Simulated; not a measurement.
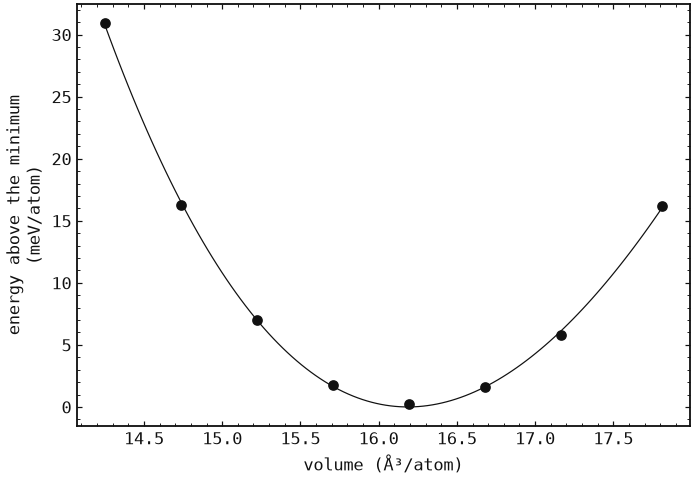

The figure shows the energy above the minimum against volume for SiO₂, space group P6_322 (No. 182).

The given structure:
```xyz
12
Lattice="5.0993 0.0000 0.0000 -2.5497 4.4161 0.0000 0.0000 0.0000 8.6286" Properties=species:S:1:pos:R:3 pbc="T T T"
Si    2.5497    1.4720    8.0867
Si    2.5497    1.4720    4.8561
Si    0.0000    2.9441    0.5418
Si    0.0000    2.9441    3.7724
O    -1.0642    1.8432    0.0000
O     1.0642    1.8432    4.3143
O     2.9710    0.0000    4.3143
O     1.4855    2.5729    0.0000
O    -1.4855    2.5729    4.3143
O     2.5497    1.4720    6.4714
O     0.0000    2.9441    2.1571
O     2.1283    0.0000    0.0000
```

Calculation: third-order Birch-Murnaghan fit to density functional energies at scaled volumes of the given relaxed cell, shape and atoms relaxed at each volume (as far as symmetry leaves them free); energies count from the fitted minimum; plane waves with PAW datasets, Γ-centred k mesh. Level: PBE, no spin polarisation.

```
       setting     value
   wave cutoff    420 eV
        k mesh     6×6×4
   occupations  Gaussian
smearing width   0.02 eV
```

From this curve and the settings, what does the calculation give for the pressure and gap on the k mesh at the same points?

The pressure falls from 5.79 GPa at volume 14.249 Å³/atom to −3.98 GPa at 17.812 Å³/atom, and changes sign near 16.20 Å³/atom. The gap on the k mesh stays open and runs from 5.638 eV at volume 14.249 Å³/atom to 5.222 eV at 17.812 Å³/atom.

| volume (Å³/atom) | pressure (GPa) | gap on the k mesh (eV) |
| --- | --- | --- |
| 14.249 | 5.79 | 5.638 |
| 14.735 | 3.91 | 5.590 |
| 15.221 | 2.39 | 5.543 |
| 15.707 | 1.13 | 5.499 |
| 16.192 | 0.01 | 5.457 |
| 16.678 | −1.03 | 5.418 |
| 17.164 | −2.00 | 5.355 |
| 17.812 | −3.98 | 5.222 |

Wall-clock times with 12 atoms in the input, where recorded: PBE fixed-volume relaxation (7 runs), 43 to 70 s each; PBE cell relaxation, 62 s. They ran on 2 threads of Intel Xeon Platinum 8259CL (Skylake/Cascade Lake). Launch command: `dft run input.yaml --threads 2 --pin off --max-ram 5120MiB --backend cpu --events-out ev --progress --plain --runs-dir out`. Each time covers all that its run computed. The hosts were shared with other jobs. The program was a development build.
